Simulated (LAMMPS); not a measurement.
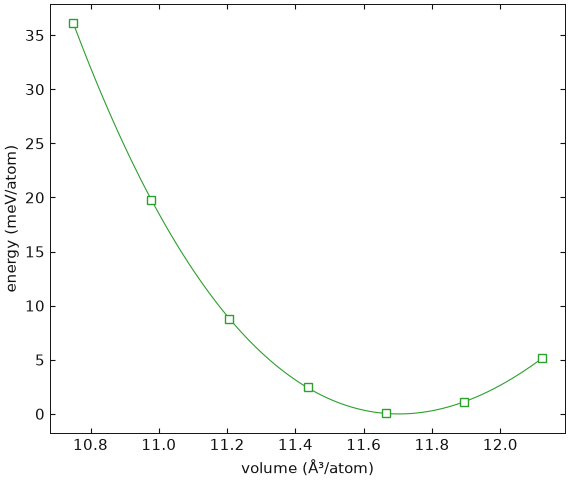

The plot gives the computed energy against volume.

Method: interatomic potential or force field; energies at scaled volumes of the given cell, shape and fractions fixed unless a setting frees them, counted from the fit's minimum, third-order Birch-Murnaghan fit (LAMMPS 22 Jul 2025 update 4).

### For which of these solids was it computed?
A. Ni, Fm-3m (No. 225)
B. Cu, P6_3/mmc (No. 194)
C. C, P6_3/mmc (No. 194)

B, Cu: energy from 0.05 meV/atom to 36.09 meV/atom, V0 11.7 Å³/atom, B0 120 GPa. The others give: Ni, energy from 1 meV/atom to 141 meV/atom, V0 10.9 Å³/atom, B0 180 GPa; C, energy from 0.01 meV/atom to 29.03 meV/atom, V0 5.667 Å³/atom, B0 426 GPa.

For C, limits of the calculation: the atomic fractions, and in a volume scan the shape, are frozen while scaling, which makes layered, chain and framework solids too stiff.

For Cu, limits of the calculation: the atomic fractions, and in a volume scan the shape, are frozen while scaling, which makes layered, chain and framework solids too stiff.

Cost: 3 timed runs behind this took 0.09 to 0.15 s of wall time each, on one thread of various Arm Neoverse and Intel Xeon processors. Launch command: `lmp -in in.lammps -log none -nocite`. The hosts were shared with other jobs, which can slow a run.
